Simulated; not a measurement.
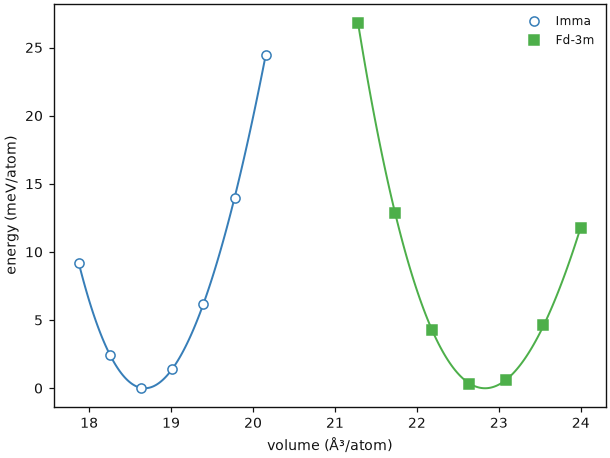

How it was computed, with an electronic-structure code: plane-wave DFT, no spin polarisation; energies at scaled volumes of the given cell, shape and fractions fixed, counted from the fit's minimum, third-order Birch-Murnaghan fit. Level: r2SCAN.

occupations Fermi–Dirac; smearing width 0.05 eV; potentials built-in PAW; wave cutoff 500 eV; density cutoff 2000 eV.

**Figure.** Energy against volume, with one curve for each structure, for Ge. Each energy curve has its own zero, so the curves don't rank the structures.

Settings that differ: Imma: k mesh 11×11×11; Fd-3m: k mesh 8×8×8.

The fitted equilibrium volumes, smallest first, are Imma 18.679, Fd-3m 22.832 Å³/atom. The fitted bulk moduli, smallest first, are Fd-3m 70.4, Imma 77.8 GPa.

Caveats: the atomic fractions, and in a volume scan the shape, are frozen while scaling, which makes layered, chain and framework solids too stiff.

Timing: of two timed runs behind this (r2SCAN equation of state; inputs of 2 atoms), the shorter took 15 s of wall time and the longer 61 s, on 2 threads of Arm Neoverse V1 or Arm Neoverse V2. The hosts were shared with other jobs. The program was a development build.
